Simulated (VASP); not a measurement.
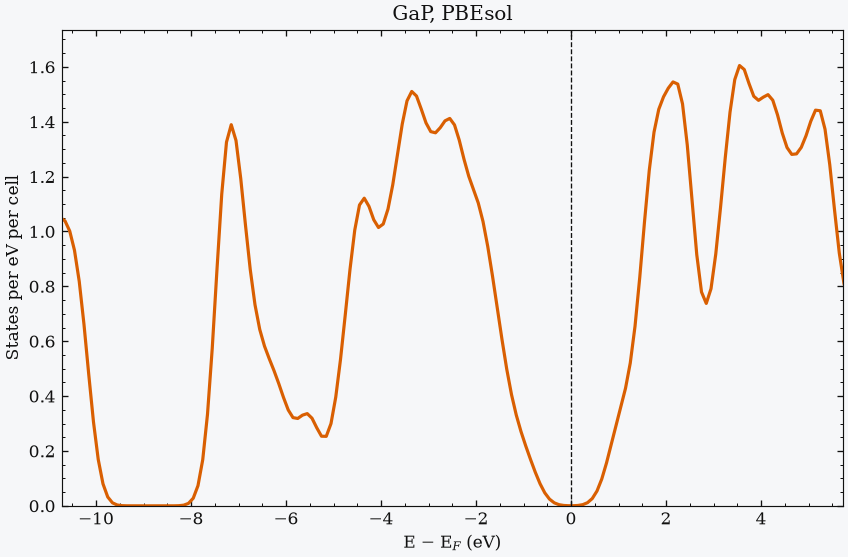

Density of states. Energies are counted from the Fermi level, put mid-gap where there is a gap. The DOS curve is built from the levels of the k mesh with Gaussians 0.55 eV wide, which also blur the band edges; ripples of that width can come from the mesh.

Calculation on zincblende GaP, space group F-43m, 2 atoms in the primitive cell; cubic a = 5.437 Å.

VASP; PBEsol, VASP PAW PBE potentials, release 64 (Ga_d, P), no spin polarisation, no spin-orbit coupling, 10×10×10 k mesh, 520 eV cutoff, Gaussian smearing of 0.03 eV.

Is there a gap at the Fermi level, and how wide?

There is a gap; over the k points computed it is 1.45 eV (indirect; the smallest direct gap on the k mesh is 1.81 eV).

The PAW data sets were made with another functional. Measured GaP has its conduction bottom near X; the order of its valleys hangs on the functional and the volume. LDA, GGA and most meta-GGA functionals understate gaps. The cell was relaxed beforehand with PBEsol.

Cost: the PBEsol band structure behind this (2 atoms in its input) took 35 s (wall time) on one MPI rank of Intel Xeon Platinum 8559C (Emerald Rapids). The command was `mpirun -np 1 vasp_std > vasp.out`. The host was shared with other jobs.
